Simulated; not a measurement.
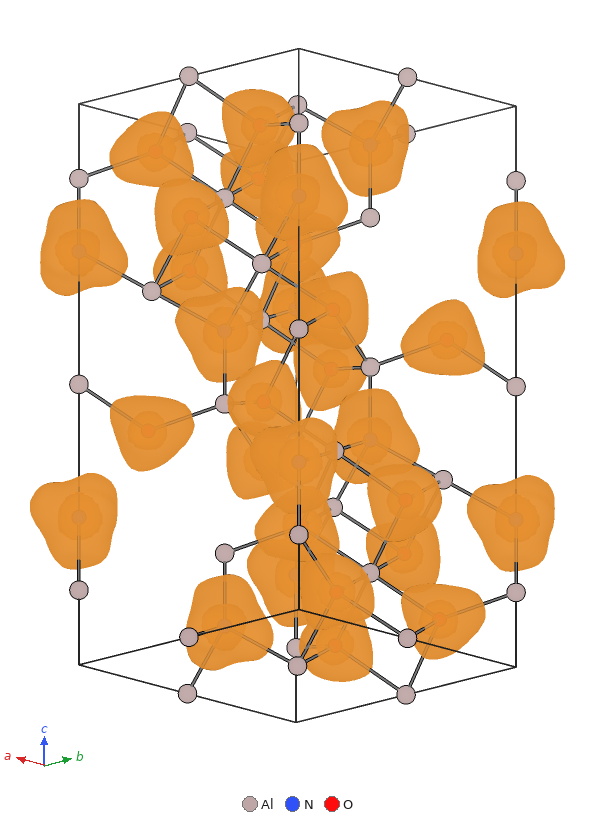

*Al3NO3. Isosurface of the electron localisation function at 0.75 (orange), seen at an oblique angle. Core shells and regions of very low density are left out. Sticks mark near contacts.*

Space group R-3m; a cell that goes back to a database of computed crystals (as listed there, or changed since), not necessarily the ambient phase; started from the database structure prototype, which need not be the ambient phase.

The calculation used DFT, PBE, plane waves, PAW.

In a PAW calculation such maps are meaningful between the atoms, not at the nuclei.

Q: Identify the bonds, lone pairs and shells in this picture.

A: The surface consists of six regions on N in which the atom's valence shell and bonds are merged and 18 regions on O in which the atom's valence shell and bonds are merged, counted in one cell of 42 atoms. Any copies at cell faces, edges or corners count once. Along the contacts the grid gives the following. Al–N (1.83 Å): the ELF peaks at about 0.90 between the atoms; a shared but strongly polarised pair. Al–O (1.85 Å): the ELF peaks at about 0.85 in the valence shell of O, 0.7 Å from its nucleus, and is about 0.85 at the midpoint.

Cost: the PBE relaxation behind this (14 atoms in its input) took 9.8 s on one NVIDIA H100 GPU, with 2 threads of AMD EPYC 7R13 (Zen 3). The host was shared with other jobs. The program was a development build.
